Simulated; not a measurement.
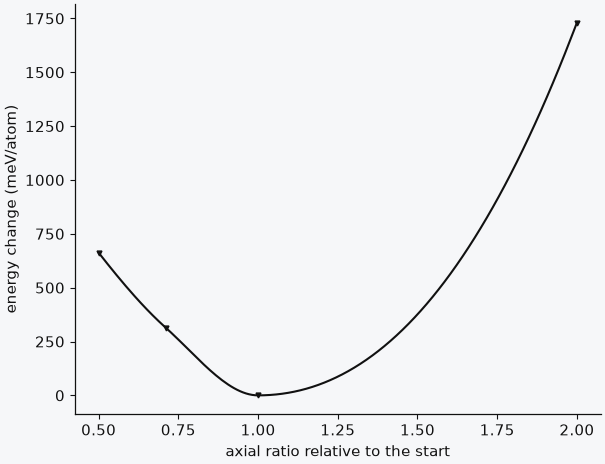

The figure shows the energy change against relative axial ratio.

Method: deformation of a crystal at fixed volume, lengths along the axis scaled against those across it, fractional coordinates fixed, by plane-wave density functional theory with PAW datasets, free energies less that of the undisturbed cell, pressure positive in compression; scalar-relativistic. Level: PBE, no spin polarisation.

> For which of these solids was it computed?
A. TiSi₂, Immm (No. 71), 14.2 Å³/atom, path axial
B. Al₂Cu, Fm-3m (No. 225), 16.1 Å³/atom, path trigonal
C. HfO₂, Fm-3m (No. 225), 11.0 Å³/atom, path tetragonal
D. Ge₂Pt, Pnnm (No. 58), 18.3 Å³/atom, path axial

B, Al₂Cu: energy change from 0 meV/atom to 1730 meV/atom. The others give: HfO₂, energy change from 0 meV/atom to 1644 meV/atom; TiSi₂, energy change from 0 meV/atom to 279 meV/atom; Ge₂Pt, energy change from 0 meV/atom to 134 meV/atom.

For Ge₂Pt, limits of the calculation: the atomic fractions, and in a volume scan the shape, are frozen while scaling, which makes layered, chain and framework solids too stiff.

For HfO₂, limits of the calculation: gap closes along the scan on a mesh chosen for the insulator.

For TiSi₂, limits of the calculation: the atomic fractions, and in a volume scan the shape, are frozen while scaling, which makes layered, chain and framework solids too stiff.

Run times: 31 of the runs behind this (PBE single point; inputs of 3 to 6 atoms) needed 1.5 to 82 s of wall time each (median 19 s), on one thread of AMD EPYC 9R45 (Zen 5) or Intel Xeon Platinum 8259CL (Skylake/Cascade Lake). Launch command: `dft run input.yaml --threads 1 --pin off --max-ram 2560MiB --backend cpu --events-out ev --progress --plain --runs-dir out`. The hosts were shared, and the program was a development build.
